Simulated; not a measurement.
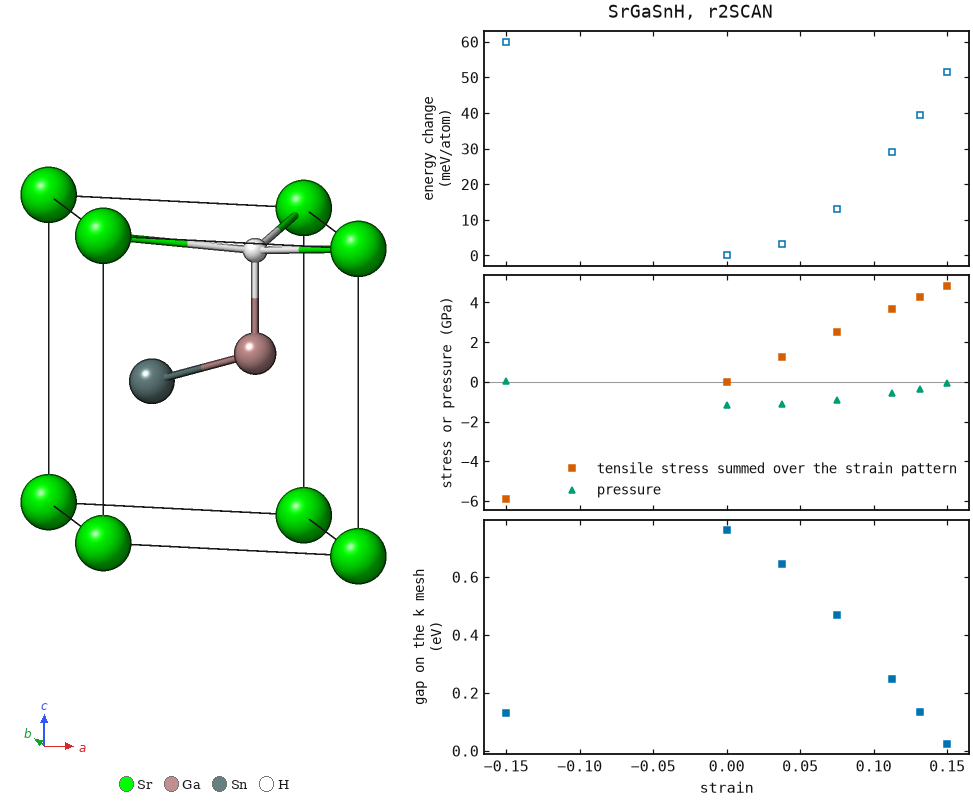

The figure shows the energy change, tensile stress summed over the strain pattern, pressure and gap on the k mesh against strain for SrGaSnH, space group P3m1 (No. 156). The cell is drawn beside the plot.

The given structure:
```yaml
crystal:
  lattice:
    - [4.48290, 0.00000, 0.00000]
    - [-2.24145, 3.88231, 0.00000]
    - [0.00000, 0.00000, 5.19120]
  atoms:
    - { symbol: Sr, position: [0.00000, 0.00000, 0.00000] }
    - { symbol: Ga, position: [0.66667, 0.33333, 0.60060] }
    - { symbol: Sn, position: [0.33333, 0.66667, 0.45210] }
    - { symbol: H, position: [0.66667, 0.33333, 0.93660] }
```

Computed with an electronic-structure code: homogeneous strain of a crystal along one Voigt pattern with engineering shear, fractional coordinates fixed, by plane-wave density functional theory with PAW datasets, free energies less that of the undisturbed cell, pressure positive in compression; scalar-relativistic. Level: r2SCAN, no spin polarisation.

| setting | value |
| --- | --- |
| wave cutoff | 500 eV |
| k mesh | 6×6×6 |
| occupations | Gaussian |
| smearing width | 0.05 eV |
| k shift | (0, 0, 0) (mesh steps) |
| start | as given |
| strain pattern | (0, 0, 0, 1, 0, 0) (xx yy zz yz xz xy with engineering shear) |

The points at strain −0.1125, −0.0750 and −0.0375 are left out of the plot. What values does the calculation give there?

```tsv
strain	energy change (meV/atom)	tensile stress summed over the strain pattern (GPa)	pressure (GPa)	gap on the k mesh (eV)
-0.1125	32.70	-4.3	-0.515	0.328
-0.0750	14.13	-2.8	-0.893	0.512
-0.0375	3.45	-1.3	-1.113	0.667
```

Caveats: reference crystal is not relaxed.

Run times: 10 of the runs behind this (r2SCAN single point; inputs of 4 atoms) took 22 to 52 s of wall time each (median 42 s), on one thread of Arm Neoverse V1. Launch command: `dft run input.yaml --threads 1 --pin off --max-ram 2560MiB --backend cpu --events-out ev --progress --plain --runs-dir out`. The hosts were shared, and the program was a development build.
